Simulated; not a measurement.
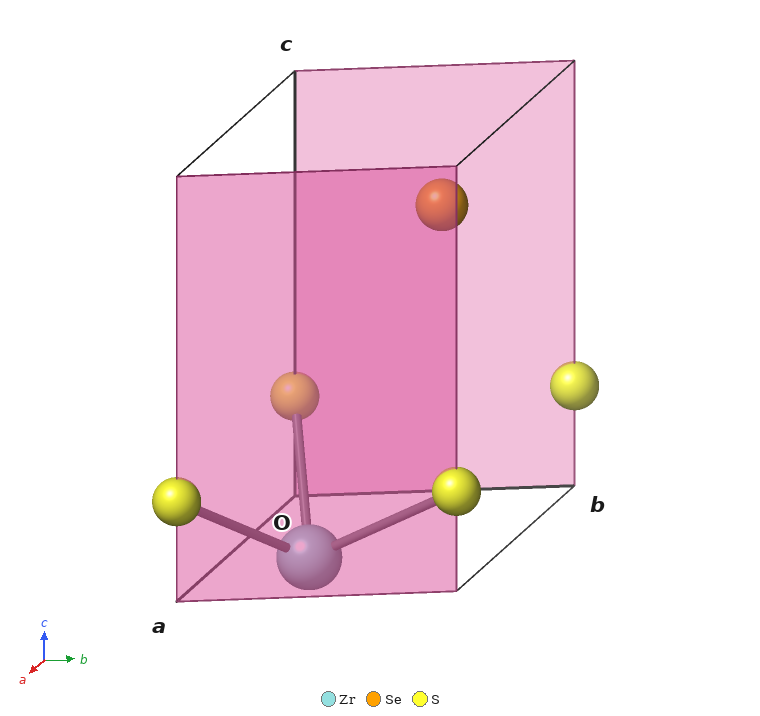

Every member of one family of equally spaced planes, hx + ky + lz = a whole number, that cuts the unit cell is shaded (one member passes through the origin O). Crystal: ZrSeS, the geometry relaxed in a fixed cell with DFT PBE+D3(BJ), scalar-relativistic, plane waves, PAW. Geometry calculated from the standardised cell; symmetry tolerance 0.002 Å.

a = 3.750 Å, b = 3.750 Å, c = 6.235 Å, α = 90.00°, β = 90.00°, γ = 120.00°.

> Index the planes.

(1 0 0), in four indices (1 0 −1 0); the opposite sign names the same planes. The member next to the origin meets the axes a at 1, b never, c never.

> What is the spacing?

d = 3.248 Å.

> Which atoms of the cell lie in these planes (within 0.03 Å)?

The S atom.

> The space group is No. 156, P3m1. How many reflections hkl are equivalent to this one (itself included), and does it occur?

6 reflections are equivalent in the Laue class -3m. The space group allows the reflection.

The PBE+D3(BJ) relaxation behind this (3 atoms in its input) took 53 s of wall time on one thread (processor not recorded). The program was a development build.
